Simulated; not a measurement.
Run report: NbH2, phonon calculation

NbH2 (3 atoms in the cell), computed with DFT PBEsol, scalar-relativistic, plane waves, PAW, no spin polarisation.

The structure derives from an entry of the Crystallography Open Database. It belongs to a series of runs on one base structure; here: phonons at volume × 1.02.

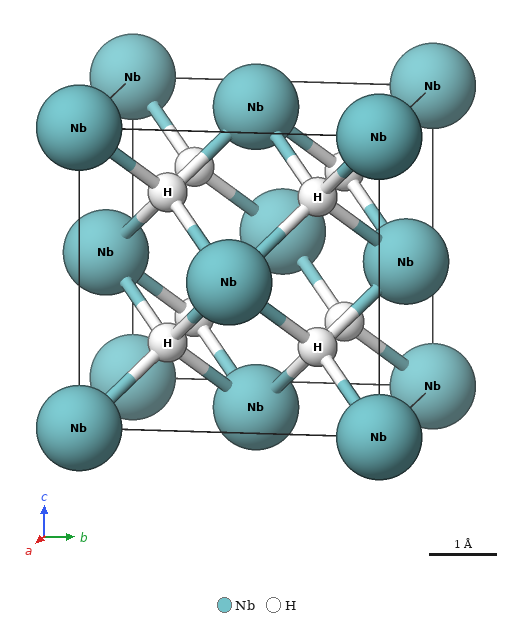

*The structure as given in the input (ball-and-stick view of the cell 4 times as large as that of the calculation, set on its symmetry axes, seen slightly off an axis). An atom can appear more than once, as a periodic image.*

Near neighbours in the periodic cell (some may lie outside the picture): Nb has 8 H at 1.97 Å; H has 4 Nb at 1.97 Å.

**The input**
```yaml
crystal:
  lattice:
    - [0.0, 2.2752893379, 2.2752893379]
    - [2.2752893379, 0.0, 2.2752893379]
    - [2.2752893379, 2.2752893379, 0.0]
  atoms:
    - { symbol: Nb, position: [0.0, 0.0, 0.0] }
    - { symbol: H, position: [0.25, 0.25, 0.25] }
    - { symbol: H, position: [0.75, 0.75, 0.75] }
basis:
  ecutwfc: 420
kpoints:
  mp_grid: { grid: [16, 16, 16] }
hamiltonian:
  xc: pbesol
scf:
  occupations: { method: fermi_dirac, width: 0.15 }
output:
  eigenvalues: true
phonons:
  method: dfpt
  eigenvectors: true
```

Launched with:
```bash
dft run input.yaml --threads 1 --pin off --max-ram 3072MiB --backend cpu --events-out ev --progress --plain --runs-dir out
```

**The program's output**
```
zone centre: on kpoints.mp_grid the ground state, and the responses unless they are solved on pairs of k-points, stand on 349 of the mesh's 4096 k-points, reduced under 8 symmetry operations, with k and −k counted as one. Each operation leaves every solved displacement unchanged or reverses it
Engine: dft, aarch64-unknown-linux-gnu
Pseudopotentials: kind: paw
Pseudopotential: Nb, paw, valence charge 13, recommended cutoff 420 eV (normal), Nb.paw
Pseudopotential: H, paw, valence charge 1, recommended cutoff 420 eV (normal), H.paw
Functional definition: PBEsol
  exchange = pbesol_x
  correlation = pbesol_c
Crystal: 3 atoms, lattice volume = 23.558 Å³
Basis set: ecut = 420 eV, 459 PW (Γ), exchange–correlation on 48×48×48 points (8 copies of the dense FFT grid, shifted against one another)
Bands: 12, of which v1, the nominal top of the filled ones, is band 8 counted from 1 (7 counted from 0)
Symmetry: 48 space group operations
k-points: 349 of 4096 (irreducible under 8 space group operations, time reversal used)
Non-local potential: Nb, projectors of the file, l = 0: 3, l = 1: 2, l = 2: 2, l = 3: 1
Non-local potential: H, projectors of the file, l = 0: 2, l = 1: 1
PAW form: soft (Blöchl's): semilocal exchange-correlation on the pseudo side does not see the compensation charge
PAW frozen core: Nb, regenerated for the run's functional, and the local potential with it (the file was generated under x = pbe(κ = 0.804, μ = 0.2195149727645171), c = pbe(β = 0.06672455060314922))
PAW one-centre angular grid: Nb, 590 points (default); XC on 64 Gauss nodes
PAW one-centre angular grid: H, 110 points (default); XC on 64 Gauss nodes
Initial density: superposition of atomic densities (neutral atoms: chi_scale 0, normalization atom), corrected by the library's trained network
Initial wavefunctions: pseudopotential atomic-orbital guess
Functional: x = pbesol(κ = 0.804, μ = 0.12345679012345678), c = pbesol(β = 0.046)
SCF iter   1: F=—  HF=-4527.736708 eV  |F-HF|=—  |Δ(HF+E_count)|=         —  Δρ=7.69e-3  dr2=8.93e-3  ethr=1.77e-3  ⟨swp⟩=5.0  Hψ=22110  notcnv=0
preconditioner: auto → none  [metal: Δε(μ)=0.062 eV  Ē_g=8.798 eV  σ=0.150 eV  W_gap=0.10  n_scr=8 (ndim 8)  ℏωp=20.2 eV  f_vac=0.000  D(μ)=1.04/eV (n_scr^D=14)  sad-step TF]
SCF iter   2: F=—  HF=-4527.734893 eV  |F-HF|=—  |Δ(HF+E_count)|=   1.82e-3  Δρ=4.17e-3  dr2=2.83e-3  ethr=5.95e-5  ⟨swp⟩=1.0  Hψ=6980  notcnv=0
SCF iter   3: F=—  HF=-4527.734020 eV  |F-HF|=—  |Δ(HF+E_count)|=   8.73e-4  Δρ=2.73e-4  dr2=1.40e-5  ethr=1.89e-5  ⟨swp⟩=2.0  Hψ=4739  notcnv=0
SCF iter   4: F=—  HF=-4527.734017 eV  |F-HF|=—  |Δ(HF+E_count)|=   3.16e-6  Δρ=1.37e-4  dr2=3.08e-6  ethr=9.35e-8  ⟨swp⟩=2.2  Hψ=6592  notcnv=0
SCF iter   5: F=—  HF=-4527.734017 eV  |F-HF|=—  |Δ(HF+E_count)|=   1.06e-7  Δρ=3.67e-5  dr2=1.52e-7  ethr=2.05e-8  ⟨swp⟩=2.9  Hψ=7060  notcnv=0
SCF iter   6: F=—  HF=-4527.734017 eV  |F-HF|=—  |Δ(HF+E_count)|=   1.08e-7  Δρ=9.63e-6  dr2=7.96e-9  ethr=1.02e-9  ⟨swp⟩=2.1  Hψ=4891  notcnv=0
SCF iter   7: F=—  HF=-4527.734017 eV  |F-HF|=—  |Δ(HF+E_count)|=   1.48e-9  Δρ=1.06e-6  dr2=1.05e-10  ethr=5.31e-11  ⟨swp⟩=2.0  Hψ=6477  notcnv=0
SCF iter   8: F=-4527.734017 eV  HF=-4527.734017 eV  |F-HF|=9.09e-13  |Δ(HF+E_count)|=  1.18e-11  Δρ=4.58e-8  dr2=2.40e-13  ethr=1.00e-12  ⟨swp⟩=5.4  Hψ=15685  notcnv=0
SCF 1 converged in 8 iterations: F = -4527.734017 eV  dr2 = 2.40e-13
  greatest PAW one-centre occupation: 0.997 electrons in one spin orbital (limit 2), on the Nb atom at site 0 (counted from 0), in its partial waves of l = 0
```

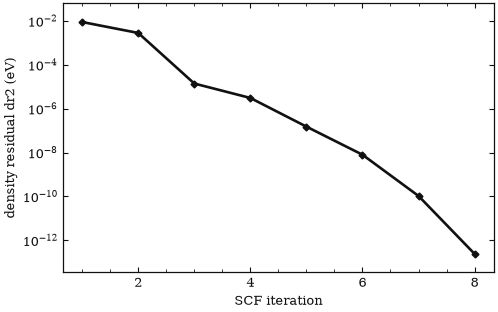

*Convergence of the self-consistent field: density residual dr2 against the SCF iteration.*

The residual falls at every step.

```
DFPT response loops at Γ: preconditioner auto → Kerker (q_TF=auto, 2.531 Å⁻¹) (partly filled bands, converged f_vac=0.000); β = 1.00, the filter's whole step (`scf.mixing.beta` (0.50) is not read by the response loops under this deck's `scf.mixing.preconditioner`; to damp them name `kerker` or `kerker_dos`, under which they read `scf.mixing.beta`, and type it under 1.00, their step now; both keys bind the ground state too); Broyden in place of MSR1
SCF converged after 8 iterations
Free energy (F): -4527.734017 eV
Harris-Foulkes:  -4527.734017 eV  (|F-HF|=9.09e-13)
Internal energy: -4527.656092 eV  (E = F + TS)
E sigma→0 (E₀):  -4527.695055 eV
Entropy (-TS):   -0.077925 eV (-25.975 meV/atom)
Fermi energy:    15.143573 eV
--- Per-component energies (eV) ---
  E_band       = -103.315838
  E_kinetic    = 423.182520
  E_local      = -802.897342  (includes V_loc(G=0)·N_el)
  E_nonlocal   = 124.055771
  E_hartree    = 249.428558
  E_xc         = -193.108211
  E_vxc        = -236.868951  (∫ρ·V_xc dr)
  E_paw        = -3018.632377  (= ΣΔE_a)
  E_vpaw       = -109.642540  (= ΣTr[D̂ρ^β])
  E_aug_tail   = -0.002419  (compensation charges beyond the density's cutoff)
  E_ewald      = -1309.871302
  E_core_change = 0.188709  (= ΣΔE_core)
  E_smearing   = -0.077925  (= −TS)
  E_closure    = 0.000000  (closes the sum)
  Σ components = -4527.734017   (vs F -4527.734017, Δ=0.00e0)
--- Band table (eV; the first three rows and the last of 349) ---
  k-point 0: bands = ["-40.1177", "-15.9175", "-15.9175", "-15.9175", "4.4502", "13.7897", "13.7897", "13.7897", "14.0885", "16.4467", "16.4467", "27.5051"]
  k-point 1: bands = ["-40.1143", "-15.9460", "-15.9210", "-15.9210", "4.5589", "12.6910", "13.8455", "13.8455", "15.3193", "16.3989", "16.3989", "26.4332"]
  k-point 2: bands = ["-40.1048", "-16.0265", "-15.9307", "-15.9307", "4.8709", "11.6248", "13.9911", "13.9911", "16.2946", "16.2946", "16.7662", "25.1924"]
  k-point 348: bands = ["-39.9992", "-16.3864", "-16.3864", "-16.1615", "8.7546", "8.7546", "11.9600", "15.4887", "18.0826", "20.0837", "20.0837", "21.6686"]
--- Phonons (Γ-DFPT): 2 representative perturbations + reference, on 349 of 4096 k-points (Σ response iterations 6) ---
  k mesh reduced under 8 symmetry operations, with k and −k counted as one. Each operation leaves every solved displacement unchanged or reverses it
  ASR residual: 1.383e-3 → 0.000e0 eV/Å²; symmetrization residual: 4.767e-7 eV/Å²
  ASR residual per site (eV/Å²): 1.38e-3 1.33e-5 1.33e-5
  Γ frequencies (cm⁻¹): 0.00 0.00 0.00 1078.01 1078.01 1078.01 1264.54 1264.54 1264.54
  non-analytic LO–TO correction: not included (Born effective charges unavailable; polar crystals: no LO–TO splitting at Γ)
```

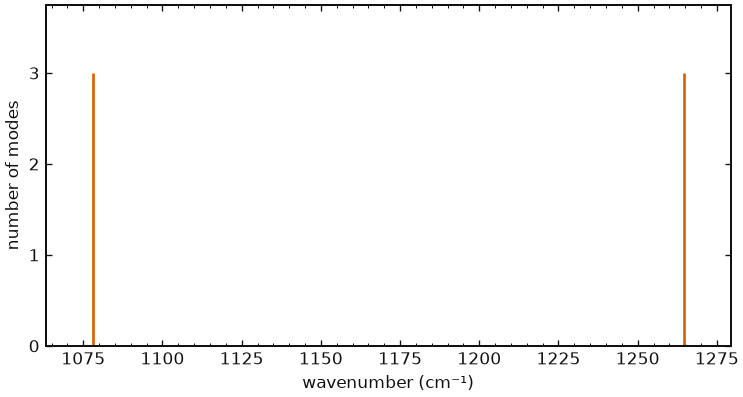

*Optical phonons at the zone centre (no LO–TO term); neighbouring modes closer than 3 cm⁻¹ are counted in one stick.*

6 modes from 1078 to 1265 cm⁻¹, none imaginary.

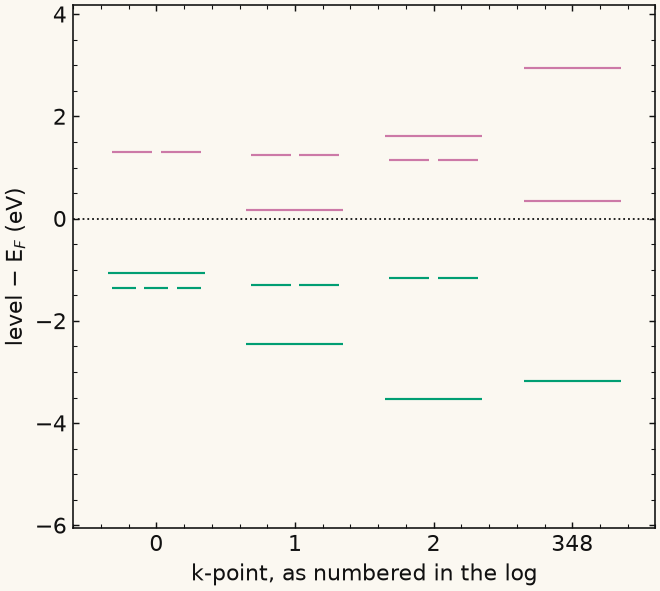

*Kohn–Sham levels near the Fermi level (dotted) at the few k-points that the log prints; levels within 0.02 eV of each other stand side by side.*

The system is metallic on the full mesh.

**Key numbers**

| quantity | value |
| --- | --- |
| outcome | converged |
| space group (tolerance 0.01 Å) | Fm-3m (225) |
| electrons treated | 15 |
| free energy | −4527.7340 eV |
| Fermi energy | 15.144 eV |
| gap on the k-point mesh | none (metallic) |
| hardware | 1 thread of Arm Neoverse V1, 24 GiB of memory available, shared host |
| wall time | 26 s |
| peak memory | 0.55 GiB |

Results are sensitive to the k-point mesh.
